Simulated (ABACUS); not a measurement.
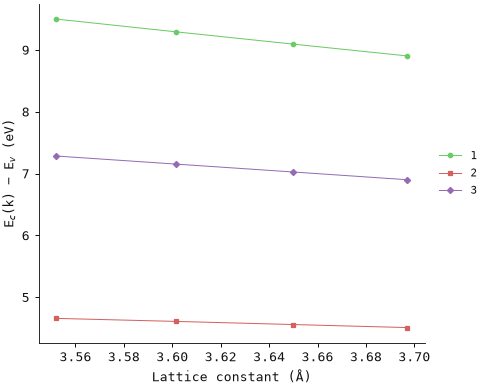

Lowest conduction level at each named k point, counted from the valence-band top at Γ. The curves are numbered.

System: zincblende BN, space group F-43m, 2 atoms in the primitive cell. The cell is scaled uniformly. Computed with ABACUS 3.10.1: TPSS, SG15 ONCV 1.2 PBE, no spin polarisation, no spin-orbit coupling, 8×8×8 k mesh, 1320 eV cutoff, Fermi-Dirac smearing of 0.05 eV.

Which curve belongs to which k point: K, X and Γ?

1 is Γ; 2 is X; 3 is K. X falls by 0.15 eV, K falls by 0.38 eV and Γ falls by 0.60 eV.

Which of these conduction levels is lowest, and does that change?

The lowest is the one at X, over the whole range, so among these points the gap stays indirect.

The potentials were made for another functional. LDA, GGA and most meta-GGA functionals understate gaps. The usual form of BN is layered hexagonal.

Time and hardware: 4 timed runs behind this (TPSS equation of state; inputs of 2 atoms) took 3.5 to 5.6 s of wall time each, on 4 MPI ranks of Intel Xeon Platinum 8488C (Sapphire Rapids). The hosts were shared with other jobs, which can slow a run.
